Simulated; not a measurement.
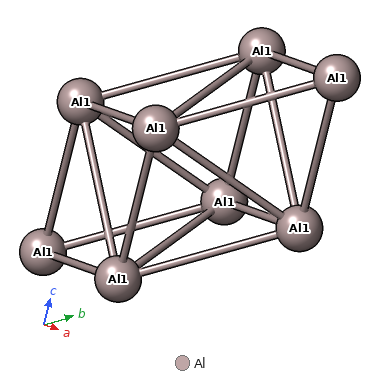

The system is Al (Fm-3m, No. 225; 1 atom in the cell); the picture shows the reference structure. The energy is mapped over volume and the cell's shape. Coordinates scanned: (1) volume per atom; (2) c/a of the conventional cell. Nothing is relaxed (symmetry fixes all fractional coordinates). Grid: 7 × 9 points. Points are written as (first, second). Energies: meV/atom, counted from the lowest grid point. Level of theory: DFT PBE+D3(BJ), scalar-relativistic, plane waves, PAW. Settings: cutoff 420 eV, k-mesh 22×22×22, gaussian smearing 0.15 eV, no spin polarisation.

Its coordinates:

```yaml
crystal:
  lattice:
    - [0.00000, 1.99102, 1.99102]
    - [1.99102, 0.00000, 1.99102]
    - [1.99102, 1.99102, 0.00000]
  atoms:
    - { symbol: Al, position: [0.00000, 0.00000, 0.00000] }
```

The input of one point:

```yaml
crystal:
  lattice:
    - [0.0, 1.991022079, 1.991022079]
    - [1.991022079, 0.0, 1.991022079]
    - [1.991022079, 1.991022079, 0.0]
  atoms:
    - { symbol: Al, position: [0.0, 0.0, 0.0] }
basis:
  ecutwfc: 420
kpoints:
  mp_grid: { grid: [22, 22, 22] }
hamiltonian:
  xc: pbe
  pseudopotentials: { kind: paw, paw: { folder: soft_1 } }
  dispersion: d3bj
scf:
  occupations: { method: gaussian, width: 0.15 }
output:
  forces: true
  stress: true
  eigenvalues: true
```

Range: volume per atom from 13.26 to 18.31 Å³; c/a of the conventional cell from 0.629 to 1.167.

Question: What will the energy surface look like?

Answer: The lowest grid point is at (15.79 Å³, 1.000) [fcc]. It is the only kind of minimum in the scanned range. The highest grid point, (13.26 Å³, 0.680), lies 279 meV/atom above the lowest. Round the minimum the two coordinates are nearly uncoupled.

```
c/a of the conventional cell ↓, volume per atom →  13.26  14.10  14.94  15.79  16.63  17.47  18.31
                                            1.167    249    144     84     59     59     79    114
                                            1.080    174     80     31     14     23     50     91
                                            1.000    150     60     14      0     11     40     82
                                            0.926    171     79     30     14     23     50     91
                                            0.857    214    119     67     47     52     76    113
                                            0.793    259    163    109     87     89    110    144
                                            0.734    278    182    128    106    107    126    159
                                            0.680    279    182    128    105    107    126    159
                                            0.629    273    174    119     95     96    115    149
```

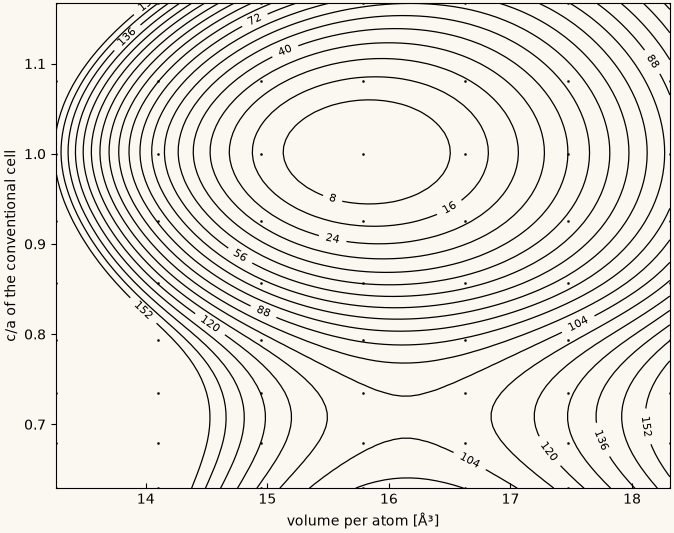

The picture shows contour lines labelled in meV/atom (none above 152), dots at the grid points. Between grid points the surface is interpolated.

Each point was launched as `dft run input.yaml --threads 1 --pin off --max-ram 2048MiB --backend cpu --events-out ev --progress --plain --runs-dir out`. Time for the 63 points that were run: 12 min on 1 thread of Arm Neoverse N1, with other jobs on the host.
